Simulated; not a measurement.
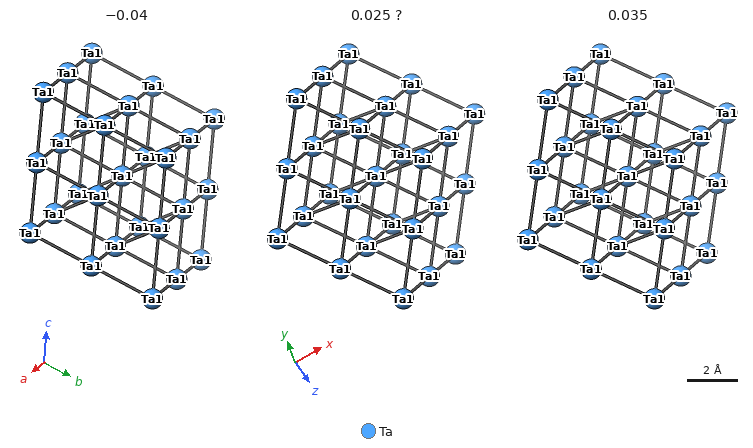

Energy scan for crystalline Ta (Im-3m), in which the cell is strained along x and oppositely along y, with the atoms kept at their fractional coordinates. x, y and z are the Cartesian axes of the input. Style: ball-and-stick. Shown: the cell of the calculation, repeated 2 × 2 × 2 with one cell outlined, slightly off an axis.

The calculation used DFT LDA, scalar-relativistic, plane waves, PAW. (plane-wave cutoff 420 eV; k-point mesh 20 × 20 × 20; occupations gaussian; smearing width 0.2 eV; no spin polarisation). Energies (free energies at the smearing named) are counted from the cell as listed in its source, which wasn't relaxed.

| strain | energy change (meV/atom) |
| --- | --- |
| −0.040 | 17.7 |
| −0.020 | 4.7 |
| 0.000 | 0.0 |
| 0.010 | 1.2 |
| 0.025 | ? |
| 0.030 | 10.3 |
| 0.035 | 13.8 |

Question: One row is withheld. What is its energy?

Answer: A straight line between the two neighbours gives 8.0 meV/atom. A cubic through the four nearest rows (0.000, 0.010, 0.030, 0.035) gives, with Lagrange weights, (−0.0714)(0.0) + (0.2500)(1.2) + (1.2500)(10.3) + (−0.4286)(13.8) = 7.3 meV/atom. The calculation gives 7.3 meV/atom, so the cubic is right to the digits shown and the straight line 0.7 meV/atom too high, as the curve bends upwards here.

The whole profile:

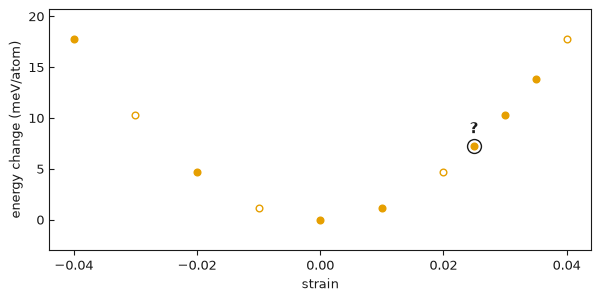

Timing: 7 of the runs behind this (LDA single point) took 4.3 to 19 s of wall time each (median 19 s), on one thread of Arm Neoverse N1. Launch command: `dft run input.yaml --threads 1 --pin off --max-ram 1536MiB --backend cpu --events-out ev --progress --plain --runs-dir out`. The hosts were shared with other jobs. The program was a development build.
